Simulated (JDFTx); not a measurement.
**BaHCl: geometry relaxation (part 3 of 3)**

Continued. System: BaHCl (P4/nmm, 6 atoms in the cell). Method: Kohn-Sham DFT of a periodic cell, LDA, PseudoDojo-SR-LDA-0.4.1-standard, no spin polarisation (JDFTx 1.7.0 (patched build)); cutoff 1006.82 eV, 5×5×3 k-mesh, fermi-dirac of 0.05 eV. The structure derives from an entry of the Crystallography Open Database.

Geometry of the input (Å; fractional positions):
```
4.4080  0.0000  0.0000
0.0000  4.4080  0.0000
0.0000  0.0000  7.2020
Ba 0.5000  0.0000  0.7850
Ba 0.0000  0.5000  0.2150
Cl 0.5000  0.0000  0.3500
Cl 0.0000  0.5000  0.6500
H  0.5000  0.5000  0.0000
H  0.0000  0.0000  0.0000
```

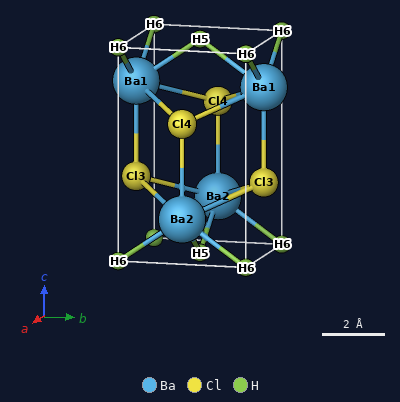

Figure 1. The geometry at step 5 of the log (ball-and-stick view of the cell of the calculation, seen slightly off an axis; atoms are numbered from 1 in the order of the input).

**Output, continued**
```
# Forces in Cartesian coordinates:
force Ba   0.000000000000000   0.000000000000000   0.000120175561701 1
force Ba   0.000000000000000  -0.000000000000000  -0.000120175561701 1
force Cl   0.000000000000000   0.000000000000000  -0.000137139290880 1
force Cl   0.000000000000000   0.000000000000000   0.000137139290880 1
force H  -0.000000000000000   0.000000000000000  -0.000000000000000 1
force H   0.000000000000000   0.000000000000000   0.000000000000000 1

# Energy components:
   Eewald =      -72.2836455196598564
       EH =       10.4175783010831555
     Eloc =      -42.4521799376706497
      Enl =       11.3550420140938026
      Exc =      -23.0388992403618786
 Exc_core =        7.3207033672928468
       KE =       25.3541093477713879
-------------------------------------
     Etot =      -83.3272916674511919
       TS =        0.0000000000000020
-------------------------------------
        F =      -83.3272916674511919

LatticeMinimize: Iter:   6  F: -83.327291667451192  |grad|_K:  2.758e-04  alpha:  1.000e+00  linmin: -5.972e-01

#--- Lowdin population analysis ---
# oxidation-state Ba +1.622 +1.622
# oxidation-state Cl -0.690 -0.690
# oxidation-state H -0.677 -0.677

-------- Electronic minimization -----------
Will mix electronic density at each iteration.
	FillingsUpdate:  mu: +0.270915700  nElectrons: 36.000000
	FillingsUpdate:  mu: +0.270922561  nElectrons: 36.000000
SCF: Cycle:  0   F: -83.327291491278004   dF: -1.438e-05   |Residual|: 1.082e-03   |deigs|: 6.671e-06
	FillingsUpdate:  mu: +0.270910305  nElectrons: 36.000000
SCF: Cycle:  1   F: -83.327292749871702   dF: -1.259e-06   |Residual|: 5.778e-04   |deigs|: 1.476e-05
	FillingsUpdate:  mu: +0.270893730  nElectrons: 36.000000
[... 4 further cycles ...]
SCF: Cycle:  6   F: -83.327293433021396   dF: -9.835e-10   |Residual|: 4.095e-06   |deigs|: 7.580e-07
	FillingsUpdate:  mu: +0.270892655  nElectrons: 36.000000
SCF: Cycle:  7   F: -83.327293433302927   dF: -2.815e-10   |Residual|: 3.807e-06   |deigs|: 3.029e-07
SCF: Converged (|Delta E|<1.000000e-09 for 2 iters).

Setting wave functions to eigenvectors of Hamiltonian
# Lattice vectors:
R =
[      8.11253            0            0  ]
[            0      8.11253            0  ]
[            0            0      13.2279  ]
unit cell volume = 870.568

# Strain tensor in Cartesian coordinates:
[   -0.0260969            0            0  ]
[            0   -0.0260969            0  ]
[            0            0   -0.0280628  ]

# Stress tensor in Cartesian coordinates [Eh/a0^3]:
[  1.22574e-06            0            0  ]
[            0  1.22574e-06            0  ]
[            0            0  1.87899e-06  ]

# Ionic positions in lattice coordinates:
ion Ba   0.500000000000000   0.000000000000000   0.790086485549173 1
ion Ba   0.000000000000000   0.500000000000000   0.209913514450827 1
ion Cl   0.500000000000000   0.000000000000000   0.342796720603692 1
ion Cl   0.000000000000000   0.500000000000000   0.657203279396308 1
ion H   0.500000000000000   0.500000000000000   0.000000000000000 1
ion H   0.000000000000000   0.000000000000000   0.000000000000000 1

# Forces in Cartesian coordinates:
force Ba   0.000000000000000   0.000000000000000  -0.000018458733212 1
force Ba  -0.000000000000000   0.000000000000000   0.000018458733212 1
force Cl   0.000000000000000   0.000000000000000   0.000048763680067 1
force Cl   0.000000000000000   0.000000000000000  -0.000048763680067 1
force H  -0.000000000000000   0.000000000000000  -0.000000000000000 1
force H  -0.000000000000000   0.000000000000000  -0.000000000000000 1

# Energy components:
   Eewald =      -72.2744397017217040
       EH =       10.4180535884542795
     Eloc =      -42.4604681362216638
      Enl =       11.3546610503473602
      Exc =      -23.0381890609196240
 Exc_core =        7.3207033660999841
       KE =       25.3523854606584571
-------------------------------------
     Etot =      -83.3272934333029269
       TS =        0.0000000000000020
-------------------------------------
        F =      -83.3272934333029269

LatticeMinimize: Iter:   7  F: -83.327293433302927  |grad|_K:  2.385e-04  alpha:  1.000e+00  linmin:  3.638e-02

#--- Lowdin population analysis ---
# oxidation-state Ba +1.623 +1.623
# oxidation-state Cl -0.690 -0.690
# oxidation-state H -0.677 -0.677

-------- Electronic minimization -----------
Will mix electronic density at each iteration.
	FillingsUpdate:  mu: +0.270892655  nElectrons: 36.000000
	FillingsUpdate:  mu: +0.271325328  nElectrons: 36.000000
SCF: Cycle:  0   F: -83.327293612054888   dF: -1.419e-06   |Residual|: 4.360e-04   |deigs|: 1.499e-06
	FillingsUpdate:  mu: +0.271319753  nElectrons: 36.000000
SCF: Cycle:  1   F: -83.327293900935189   dF: -2.889e-07   |Residual|: 1.988e-04   |deigs|: 3.238e-05
	FillingsUpdate:  mu: +0.271313921  nElectrons: 36.000000
[... 3 further cycles ...]
SCF: Cycle:  5   F: -83.327293999999540   dF: -3.349e-10   |Residual|: 3.932e-06   |deigs|: 5.331e-07
	FillingsUpdate:  mu: +0.271312661  nElectrons: 36.000000
SCF: Cycle:  6   F: -83.327294000194200   dF: -1.947e-10   |Residual|: 1.543e-06   |deigs|: 6.020e-07
SCF: Converged (|Delta E|<1.000000e-09 for 2 iters).

Setting wave functions to eigenvectors of Hamiltonian
# Lattice vectors:
R =
[      8.10872            0            0  ]
[            0      8.10872            0  ]
[            0            0       13.223  ]
unit cell volume = 869.433

# Strain tensor in Cartesian coordinates:
[   -0.0265542            0            0  ]
[            0   -0.0265542            0  ]
[            0            0   -0.0284178  ]

# Stress tensor in Cartesian coordinates [Eh/a0^3]:
[ -7.22829e-07            0            0  ]
[            0 -7.22829e-07            0  ]
[            0            0 -5.93194e-08  ]

# Ionic positions in lattice coordinates:
ion Ba   0.500000000000000   0.000000000000000   0.790056209880682 1
ion Ba   0.000000000000000   0.500000000000000   0.209943790119318 1
ion Cl   0.500000000000000   0.000000000000000   0.342933145343861 1
ion Cl   0.000000000000000   0.500000000000000   0.657066854656139 1
ion H   0.500000000000000   0.500000000000000   0.000000000000000 1
ion H   0.000000000000000   0.000000000000000   0.000000000000000 1

# Forces in Cartesian coordinates:
force Ba   0.000000000000000   0.000000000000000   0.000001728266364 1
force Ba   0.000000000000000   0.000000000000000  -0.000001728266364 1
force Cl   0.000000000000000   0.000000000000000  -0.000019690413294 1
force Cl   0.000000000000000   0.000000000000000   0.000019690413294 1
force H   0.000000000000000  -0.000000000000000   0.000000000000000 1
force H   0.000000000000000  -0.000000000000000   0.000000000000000 1

# Energy components:
   Eewald =      -72.3051147661138316
       EH =       10.4061355216428062
     Eloc =      -42.4199368305092577
      Enl =       11.3549720616449097
      Exc =      -23.0395797521019610
 Exc_core =        7.3207033678667859
       KE =       25.3555263973763303
-------------------------------------
     Etot =      -83.3272940001942004
       TS =        0.0000000000000020
-------------------------------------
        F =      -83.3272940001942004

LatticeMinimize: Iter:   8  F: -83.327294000194200  |grad|_K:  9.495e-05  alpha:  1.000e+00  linmin:  2.811e-01

#--- Lowdin population analysis ---
# oxidation-state Ba +1.623 +1.623
# oxidation-state Cl -0.690 -0.690
# oxidation-state H -0.677 -0.677

-------- Electronic minimization -----------
Will mix electronic density at each iteration.
	FillingsUpdate:  mu: +0.271312661  nElectrons: 36.000000
	FillingsUpdate:  mu: +0.271246859  nElectrons: 36.000000
SCF: Cycle:  0   F: -83.327294103334225   dF: -1.503e-07   |Residual|: 1.294e-04   |deigs|: 2.455e-07
	FillingsUpdate:  mu: +0.271246439  nElectrons: 36.000000
SCF: Cycle:  1   F: -83.327294142820918   dF: -3.949e-08   |Residual|: 6.921e-05   |deigs|: 5.697e-06
	FillingsUpdate:  mu: +0.271246483  nElectrons: 36.000000
SCF: Cycle:  2   F: -83.327294160435414   dF: -1.761e-08   |Residual|: 1.747e-05   |deigs|: 5.665e-06
	FillingsUpdate:  mu: +0.271246372  nElectrons: 36.000000
SCF: Cycle:  3   F: -83.327294161062724   dF: -6.273e-10   |Residual|: 1.045e-05   |deigs|: 1.298e-06
	FillingsUpdate:  mu: +0.271246329  nElectrons: 36.000000
SCF: Cycle:  4   F: -83.327294161657932   dF: -5.952e-10   |Residual|: 4.210e-06   |deigs|: 1.607e-06
SCF: Converged (|Delta E|<1.000000e-09 for 2 iters).

Setting wave functions to eigenvectors of Hamiltonian
# Lattice vectors:
R =
[      8.11017            0            0  ]
[            0      8.11017            0  ]
[            0            0      13.2217  ]
unit cell volume = 869.654

# Strain tensor in Cartesian coordinates:
[   -0.0263802            0            0  ]
[            0   -0.0263802            0  ]
[            0            0   -0.0285178  ]

# Stress tensor in Cartesian coordinates [Eh/a0^3]:
[ -2.11271e-07            0            0  ]
[            0 -2.11271e-07            0  ]
[            0            0  1.43728e-07  ]

# Ionic positions in lattice coordinates:
ion Ba   0.500000000000000   0.000000000000000   0.790063216854230 1
ion Ba   0.000000000000000   0.500000000000000   0.209936783145770 1
ion Cl   0.500000000000000   0.000000000000000   0.342886743889047 1
ion Cl   0.000000000000000   0.500000000000000   0.657113256110953 1
ion H   0.500000000000000   0.500000000000000   0.000000000000000 1
ion H   0.000000000000000   0.000000000000000   0.000000000000000 1

# Forces in Cartesian coordinates:
force Ba   0.000000000000000   0.000000000000000  -0.000004657544793 1
force Ba   0.000000000000000   0.000000000000000   0.000004657544793 1
force Cl   0.000000000000000   0.000000000000000  -0.000002156574474 1
force Cl   0.000000000000000   0.000000000000000   0.000002156574474 1
force H   0.000000000000000   0.000000000000000  -0.000000000000000 1
force H  -0.000000000000000   0.000000000000000  -0.000000000000000 1

# Energy components:
   Eewald =      -72.2994604767802542
       EH =       10.4081799798756602
     Eloc =      -42.4271843013426206
      Enl =       11.3548929163401890
      Exc =      -23.0392954255962970
 Exc_core =        7.3207033674852964
       KE =       25.3548697783600900
-------------------------------------
     Etot =      -83.3272941616579317
       TS =        0.0000000000000020
-------------------------------------
        F =      -83.3272941616579317

LatticeMinimize: Iter:   9  F: -83.327294161657932  |grad|_K:  3.027e-05  alpha:  1.000e+00  linmin: -3.031e-01
LatticeMinimize: Converged (|Delta F|<1.000000e-06 for 2 iters).

#--- Lowdin population analysis ---
# oxidation-state Ba +1.623 +1.623
# oxidation-state Cl -0.690 -0.690
# oxidation-state H -0.677 -0.677

Dumping 'run.eigStats' ...
	eMin: -0.733670 at state 0 ( [ +0.000000 +0.000000 +0.000000 ] spin 0 )
	HOMO: +0.211564 at state 3 ( [ +0.000000 +0.200000 +0.333333 ] spin 0 )
	mu  : +0.271246
	LUMO: +0.322805 at state 1 ( [ +0.000000 +0.000000 +0.333333 ] spin 0 )
	eMax: +0.481606 at state 10 ( [ +0.400000 +0.400000 +0.000000 ] spin 0 )
	HOMO-LUMO gap: +0.111241
	Optical gap  : +0.113400 at state 1 ( [ +0.000000 +0.000000 +0.333333 ] spin 0 )
Done!
```

**Trajectory as extended XYZ (Å, eV, eV/Å), 10 frames, from step=0 to step=9**
```
6
Lattice="4.4080 0.0000 0.0000 0.0000 4.4080 0.0000 0.0000 0.0000 7.2020" Properties=species:S:1:pos:R:3:forces:R:3 step=0 energy=-2267.33026
Ba    2.2040    0.0000    5.6536    0.0000   0.0000   0.2148
Ba    0.0000    2.2040    1.5484    0.0000   0.0000  -0.2148
Cl    2.2040    0.0000    2.5207    0.0000   0.0000  -0.0931
Cl    0.0000    2.2040    4.6813    0.0000   0.0000   0.0931
H     2.2040    2.2040    0.0000    0.0000   0.0000   0.0000
H     0.0000    0.0000    0.0000    0.0000   0.0000   0.0000
6
Lattice="4.3941 0.0000 0.0000 0.0000 4.3941 0.0000 0.0000 0.0000 7.1848" Properties=species:S:1:pos:R:3:forces:R:3 step=1 energy=-2267.35470
Ba    2.1970    0.0000    5.6467    0.0000   0.0000   0.1741
Ba    0.0000    2.1970    1.5381    0.0000   0.0000  -0.1741
Cl    2.1970    0.0000    2.5118    0.0000   0.0000  -0.0918
Cl    0.0000    2.1970    4.6730    0.0000   0.0000   0.0918
H     2.1970    2.1970    0.0000    0.0000   0.0000   0.0000
H     0.0000    0.0000    0.0000    0.0000   0.0000   0.0000
6
Lattice="4.2983 0.0000 0.0000 0.0000 4.2983 0.0000 0.0000 0.0000 7.0648" Properties=species:S:1:pos:R:3:forces:R:3 step=2 energy=-2267.44705
Ba    2.1492    0.0000    5.5864    0.0000   0.0000  -0.0553
Ba    0.0000    2.1492    1.4785    0.0000   0.0000   0.0553
Cl    2.1492    0.0000    2.4460    0.0000   0.0000  -0.0519
Cl    0.0000    2.1492    4.6188    0.0000   0.0000   0.0519
H     2.1492    2.1492    0.0000    0.0000   0.0000   0.0000
H     0.0000    0.0000    0.0000    0.0000   0.0000   0.0000
6
Lattice="4.2758 0.0000 0.0000 0.0000 4.2758 0.0000 0.0000 0.0000 7.0276" Properties=species:S:1:pos:R:3:forces:R:3 step=3 energy=-2267.45031
Ba    2.1379    0.0000    5.5466    0.0000   0.0000   0.0202
Ba    0.0000    2.1379    1.4810    0.0000   0.0000  -0.0202
Cl    2.1379    0.0000    2.4185    0.0000   0.0000  -0.0030
Cl    0.0000    2.1379    4.6090    0.0000   0.0000   0.0030
H     2.1379    2.1379    0.0000    0.0000   0.0000   0.0000
H     0.0000    0.0000    0.0000    0.0000   0.0000   0.0000
6
Lattice="4.2841 0.0000 0.0000 0.0000 4.2841 0.0000 0.0000 0.0000 7.0297" Properties=species:S:1:pos:R:3:forces:R:3 step=4 energy=-2267.45082
Ba    2.1421    0.0000    5.5512    0.0000   0.0000   0.0046
Ba    0.0000    2.1421    1.4786    0.0000   0.0000  -0.0046
Cl    2.1421    0.0000    2.4183    0.0000   0.0000  -0.0070
Cl    0.0000    2.1421    4.6114    0.0000   0.0000   0.0070
H     2.1421    2.1421    0.0000    0.0000   0.0000   0.0000
H     0.0000    0.0000    0.0000    0.0000   0.0000   0.0000
6
Lattice="4.2858 0.0000 0.0000 0.0000 4.2858 0.0000 0.0000 0.0000 7.0236" Properties=species:S:1:pos:R:3:forces:R:3 step=5 energy=-2267.45094
Ba    2.1429    0.0000    5.5471    0.0000   0.0000   0.0018
Ba    0.0000    2.1429    1.4765    0.0000   0.0000  -0.0018
Cl    2.1429    0.0000    2.4144    0.0000   0.0000  -0.0042
Cl    0.0000    2.1429    4.6092    0.0000   0.0000   0.0042
H     2.1429    2.1429    0.0000    0.0000   0.0000   0.0000
H     0.0000    0.0000    0.0000    0.0000   0.0000   0.0000
6
Lattice="4.2892 0.0000 0.0000 0.0000 4.2892 0.0000 0.0000 0.0000 7.0075" Properties=species:S:1:pos:R:3:forces:R:3 step=6 energy=-2267.45112
Ba    2.1446    0.0000    5.5348    0.0000   0.0000   0.0062
Ba    0.0000    2.1446    1.4728    0.0000   0.0000  -0.0062
Cl    2.1446    0.0000    2.4068    0.0000   0.0000  -0.0071
Cl    0.0000    2.1446    4.6007    0.0000   0.0000   0.0071
H     2.1446    2.1446    0.0000    0.0000   0.0000   0.0000
H     0.0000    0.0000    0.0000    0.0000   0.0000   0.0000
6
Lattice="4.2930 0.0000 0.0000 0.0000 4.2930 0.0000 0.0000 0.0000 6.9999" Properties=species:S:1:pos:R:3:forces:R:3 step=7 energy=-2267.45117
Ba    2.1465    0.0000    5.5305    0.0000   0.0000  -0.0009
Ba    0.0000    2.1465    1.4694    0.0000   0.0000   0.0009
Cl    2.1465    0.0000    2.3995    0.0000   0.0000   0.0025
Cl    0.0000    2.1465    4.6004    0.0000   0.0000  -0.0025
H     2.1465    2.1465    0.0000    0.0000   0.0000   0.0000
H     0.0000    0.0000    0.0000    0.0000   0.0000   0.0000
6
Lattice="4.2909 0.0000 0.0000 0.0000 4.2909 0.0000 0.0000 0.0000 6.9973" Properties=species:S:1:pos:R:3:forces:R:3 step=8 energy=-2267.45118
Ba    2.1455    0.0000    5.5283    0.0000   0.0000   0.0001
Ba    0.0000    2.1455    1.4690    0.0000   0.0000  -0.0001
Cl    2.1455    0.0000    2.3996    0.0000   0.0000  -0.0010
Cl    0.0000    2.1455    4.5977    0.0000   0.0000   0.0010
H     2.1455    2.1455    0.0000    0.0000   0.0000   0.0000
H     0.0000    0.0000    0.0000    0.0000   0.0000   0.0000
6
Lattice="4.2917 0.0000 0.0000 0.0000 4.2917 0.0000 0.0000 0.0000 6.9966" Properties=species:S:1:pos:R:3:forces:R:3 step=9 energy=-2267.45119
Ba    2.1459    0.0000    5.5278    0.0000   0.0000  -0.0002
Ba    0.0000    2.1459    1.4688    0.0000   0.0000   0.0002
Cl    2.1459    0.0000    2.3990    0.0000   0.0000  -0.0001
Cl    0.0000    2.1459    4.5976    0.0000   0.0000   0.0001
H     2.1459    2.1459    0.0000    0.0000   0.0000   0.0000
H     0.0000    0.0000    0.0000    0.0000   0.0000   0.0000
```

**Results in brief**

```tsv
quantity	value
outcome	converged
space group (tolerance 0.01 Å)	P4/nmm (129)
electrons treated	36
free energy	−2267.4512 eV
gap on the k-point mesh	3.03 eV
pressure	0.00 GPa
final volume	128.87 Å³
largest force (length of the vector) at the end	under 0.001 eV/Å
final cell	a = 4.292 Å, b = 4.292 Å, c = 6.997 Å, α = 90.00°, β = 90.00°, γ = 90.00°
hardware	2 threads of Arm Neoverse V1, 24 GiB of memory available, shared host
wall time	9.2 min (CPU time 17 min)
peak memory	0.29 GiB
```
